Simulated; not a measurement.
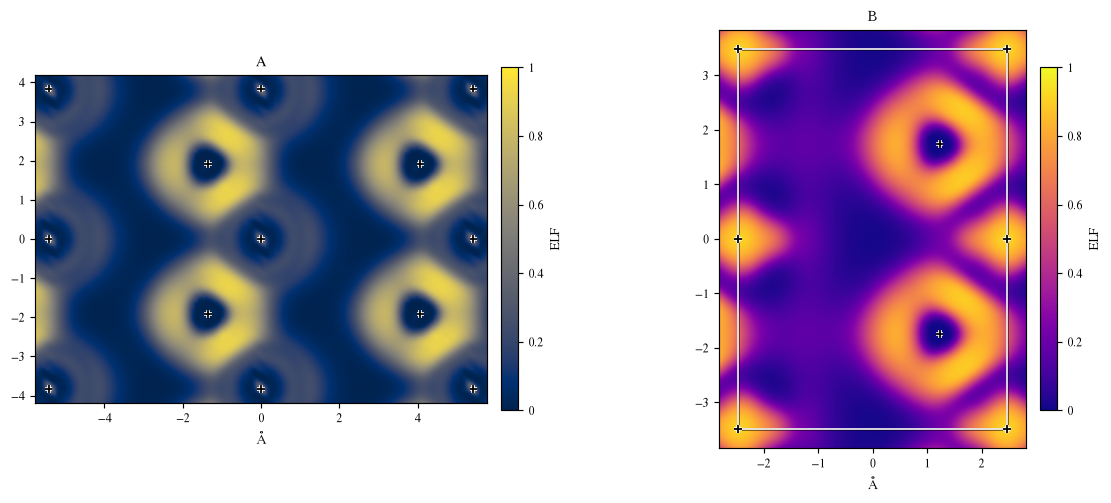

The ELF of 2 systems, each on a plane through atoms (crosses mark nuclei in the plane).

Theory: Kohn-Sham DFT of a periodic cell, PBEsol0, built-in PAW.

System 1: MnS, the (011) plane of the conventional cell. Space group F-43m; a cell that goes back to a database of computed crystals (as listed there, or changed since), not necessarily the ambient phase; the program warned that a starting moment wasn't kept; spin-polarised, but the moments vanished.

```cif
data_structure
_symmetry_space_group_name_H-M 'P 1'
_symmetry_Int_Tables_number 1
_cell_length_a 4.9350
_cell_length_b 4.9350
_cell_length_c 4.9350
_cell_angle_alpha 90.000
_cell_angle_beta 90.000
_cell_angle_gamma 90.000
_cell_volume 120.19
loop_
_atom_site_label
_atom_site_type_symbol
_atom_site_fract_x
_atom_site_fract_y
_atom_site_fract_z
_atom_site_occupancy
Mn1 Mn 0.50000 0.50000 0.00000 1
Mn2 Mn 0.00000 0.50000 0.50000 1
Mn3 Mn 0.00000 0.00000 0.00000 1
Mn4 Mn 0.50000 0.00000 0.50000 1
S1 S 0.75000 0.75000 0.25000 1
S2 S 0.25000 0.75000 0.75000 1
S3 S 0.25000 0.25000 0.25000 1
S4 S 0.75000 0.25000 0.75000 1
```

System 2: GaP, the (011) plane of the conventional cell. Space group F-43m.

> Which map belongs to which system?

Panel A is system 2, GaP: the plane holds Ga and P. Ga–P (2.35 Å): the ELF peaks at about 0.95 in the valence shell of P, 0.8 Å from its nucleus, and is about 0.80 at the midpoint. Panel B is system 1, MnS: the plane holds Mn and S. Mn–S (2.14 Å): the ELF peaks at about 0.90 in the valence shell of S, 0.8 Å from its nucleus, and is about 0.55 at the midpoint.

Timing: of two timed runs behind this (PBEsol0 cell relaxation; inputs of 2 atoms), the shorter took 1.9 min of wall time and the longer 4.9 min, on 2 threads of Intel Xeon at 2.5 GHz (Skylake/Cascade Lake). Launch command: `dft run input.yaml --threads 2 --pin off --max-ram 5632MiB --backend cpu --events-out ev --progress --plain --runs-dir out`. The hosts were shared with other jobs. The program was a development build.
